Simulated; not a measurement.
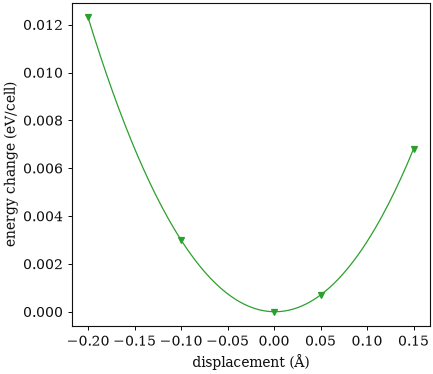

The picture above shows the energy change against displacement for SrTe, space group Pm-3m (No. 221).

The given structure:
```yaml
crystal:
  lattice:
    - [4.08792, 0.00000, 0.00000]
    - [0.00000, 4.08792, 0.00000]
    - [0.00000, 0.00000, 4.08792]
  atoms:
    - { symbol: Sr, position: [0.00000, 0.00000, 0.00000] }
    - { symbol: Te, position: [0.50000, 0.50000, 0.50000] }
```

Computed with an electronic-structure code: all atoms of one element of a crystal moved along a line, all else fixed, by plane-wave density functional theory with PAW datasets, free energies less that of the undisturbed cell; scalar-relativistic. Level: LDA, no spin polarisation.

- wave cutoff: 420 eV
- k mesh: 8×8×8
- occupations: Gaussian
- smearing width: 0.03 eV
- k shift: (0, 0, 0) (mesh steps)
- start: as given
- moved element: Sr
- direction: (1, 0, 0) (Cartesian unit vector)

> Is the starting structure at a minimum along this coordinate?

Yes: the energy rises on both sides of the starting structure, which is therefore a minimum along this path.

Limits of the calculation: reference crystal is not relaxed.

The computed values:

```tsv
displacement (Å)	energy change (eV/cell)
-0.20	0.0123
-0.10	0.0030
0.00	0.0000
0.05	0.0007
0.15	0.0068
```

Time and hardware: 5 of the runs behind this (LDA single point; inputs of 2 atoms) needed 2.5 to 8.6 s of wall time each (median 8.6 s), on one thread (processor not recorded). The program was a development build.
